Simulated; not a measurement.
TaRu (slab)

Input

```
crystal:
  lattice:
    - [4.5886137093, 0.0, 0.0]
    - [-0.5171399633, 5.4890028381, 0.0]
    - [0.0, 0.0, 23.8855007577]
  atoms:
    - { symbol: Ta, position: [0.5691818275, 0.1185853285, 0.319588376] }
    - { symbol: Ru, position: [0.5415330725, 0.6250734895, 0.3222243589] }
    - { symbol: Ta, position: [0.0509021038, 0.7780280646, 0.3597041705] }
    - { symbol: Ru, position: [0.0594990302, 0.2597056532, 0.3662996126] }
    - { symbol: Ta, position: [0.5573209444, 0.4628399201, 0.4195864236] }
    - { symbol: Ru, position: [0.5517120829, 0.9679890214, 0.420449131] }
    - { symbol: Ta, position: [0.0735352795, 0.1311909024, 0.4725149627] }
    - { symbol: Ru, position: [0.0521031535, 0.637472087, 0.4683332017] }
    - { symbol: Ta, position: [0.5837010951, 0.7639825459, 0.5274846045] }
    - { symbol: Ru, position: [0.6051365459, 0.2577036854, 0.5316667137] }
    - { symbol: Ta, position: [0.0999159646, 0.4323360431, 0.5804135843] }
    - { symbol: Ru, position: [0.1055241233, 0.9271877017, 0.5795510454] }
    - { symbol: Ta, position: [0.6063356433, 0.1171472249, 0.6402957955] }
    - { symbol: Ru, position: [0.5977368846, 0.6354683142, 0.6337004258] }
    - { symbol: Ta, position: [0.0880552309, 0.7765905703, 0.6804116803] }
    - { symbol: Ru, position: [0.1157047477, 0.2701009612, 0.6777759133] }
basis:
  ecutwfc: 420
kpoints:
  mp_grid: { grid: [8, 7, 1] }
  band_path:
    path: [[0.5, 0, 0], [0, 0, 0], [0, 0.5, 0], [0.5, 0.5, 0], [0, 0, 0]]
    npoints: 12
hamiltonian:
  xc: pbe
scf:
  occupations: { method: gaussian, width: 0.1 }
  n_extra_bands: 38
output:
  forces: true
  eigenvalues: true
  populations: true
  fatbands: true
  write_density: true
  write_potential: true
  elf: true
  volumetric_format: npy
efield:
  axis: 3
  dipole_correction: true
  ramp_width: 0.04
```

Launched as:

```sh
dft run input.yaml --threads 8 --pin off --max-ram 15360MiB --backend cpu --events-out ev --progress --plain --runs-dir out
```

Computed without spin polarisation.

These are results of an electronic-structure code, DFT PBE, scalar-relativistic, plane waves, PAW, not measurements.

**Predict the valence pseudo-density and electron localisation function between the atoms.**

Ta–Ru (2.55 Å): ρ is about 0.54 e/Å³ halfway; the ELF is about 0.35 at the midpoint.
Ta–Ru (2.66 Å): ρ at the midpoint is about 0.44 e/Å³; the ELF is about 0.35 at the midpoint.
Ta–Ru (2.71 Å): ρ is about 0.41 e/Å³ halfway; the ELF is about 0.40 at the midpoint.
Ta–Ru (2.80 Å): the density is about 0.31 e/Å³ at the midpoint; the ELF is about 0.25 at the midpoint (no shared electron pair shows on this line).

**Metal or insulator at this level of theory?**

It has no gap at the Fermi level at this level of theory.

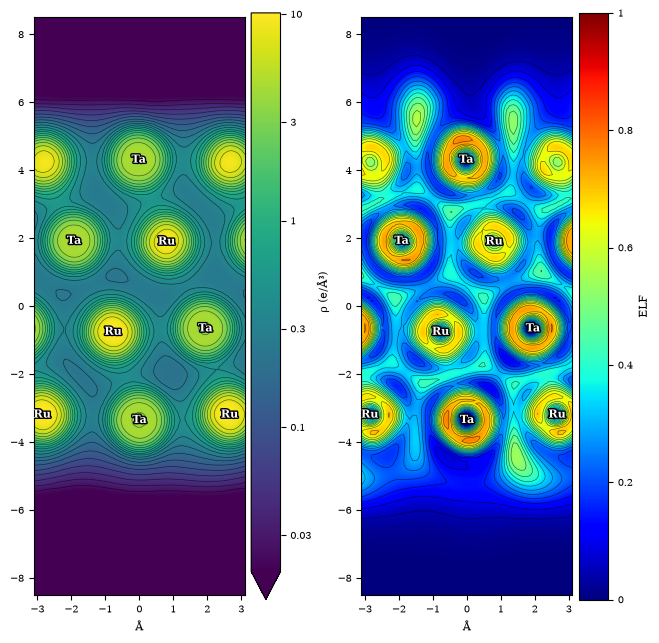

Computed valence pseudo-density and electron localisation function on the (100) plane of the calculation cell, a cut from vacuum to vacuum, in this order. Atoms just off the plane (Ru, 0.3 Å away) can leave unmarked features too.

In a PAW calculation such maps are meaningful between the atoms, not at the nuclei.

Cost: the PBE single point behind this (16 atoms in its input) needed 1.8 min of wall time on 8 threads of Intel Xeon at 2.6 GHz (Ice Lake), with a peak memory of 6 GiB. The host was shared, and the program was a development build.
